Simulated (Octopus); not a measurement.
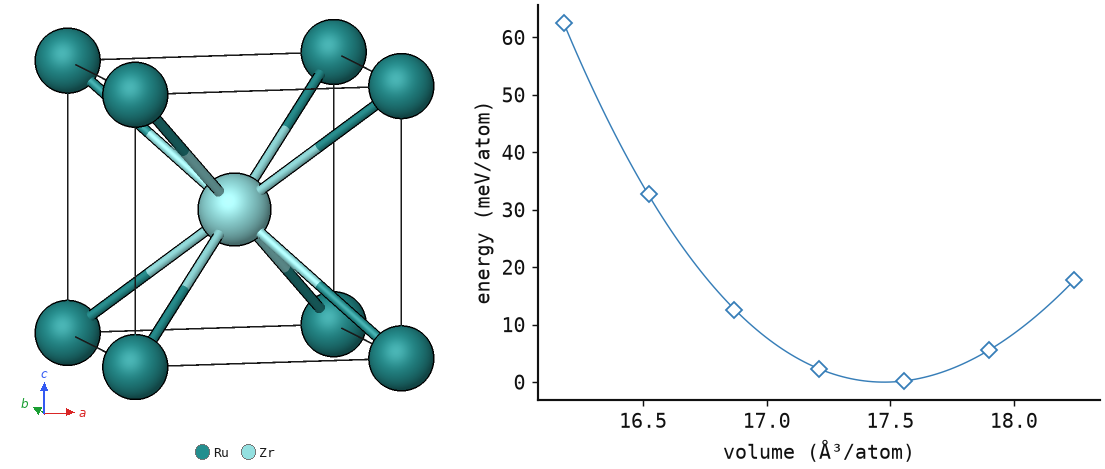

The figure shows the energy against volume for ZrRu, space group Pm-3m (No. 221). The conventional cell is drawn beside the plot.

Starting cell:
```
Ru Zr
1.0
     3.25300    0.00000    0.00000
     0.00000    3.25300    0.00000
     0.00000    0.00000    3.25300
Ru Zr
1 1
Direct
  0.00000 0.00000 0.00000
  0.50000 0.50000 0.50000
```

Calculation (Octopus 16.4): DFT on a real-space grid with pseudopotentials, no spin polarisation; energies at scaled volumes of the given cell, shape and fractions fixed, counted from the fit's minimum, third-order Birch-Murnaghan fit. Level: PBE.

| setting | value |
| --- | --- |
| k mesh | 8×8×8 |
| occupations | Fermi–Dirac |
| smearing width | 0.05 eV |
| potentials | pseudodojo_pbe |
| program settings | grid points 28,28,28 |

This calculation gives: equilibrium volume 17.48 Å³/atom and bulk modulus 182 GPa.

Now Zr is replaced by Ta on all its sites, which gives TaRu in the same structure. Predict the effect.

The equilibrium volume falls from 17.48 to 15.99 Å³/atom (−8.5 %) and the bulk modulus rises from 182 to 254 GPa (+40 %).

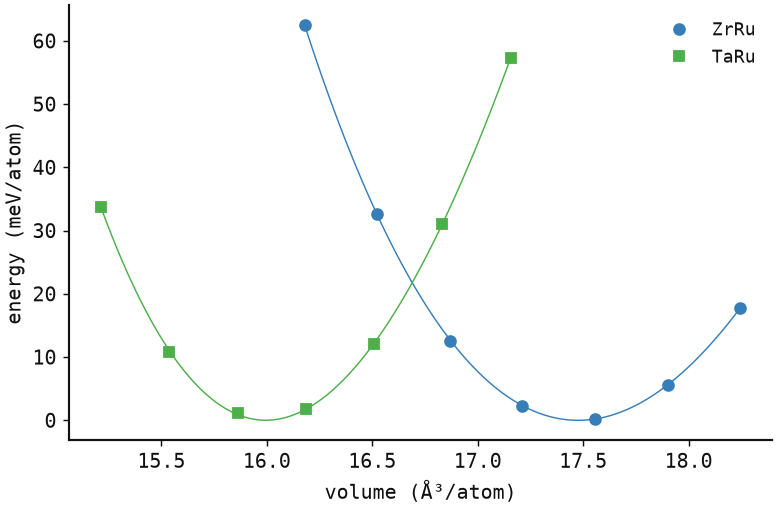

The two results together.

V0 and the bulk modulus come from third-order Birch–Murnaghan fits.

Time and hardware: 16 timed runs behind this (PBE equation of state; inputs of 2 atoms) took 4 to 39 min of wall time each (median 5.4 min), on one thread of Arm Neoverse V1 or Arm Neoverse V2. The hosts were shared, so the times are rough.
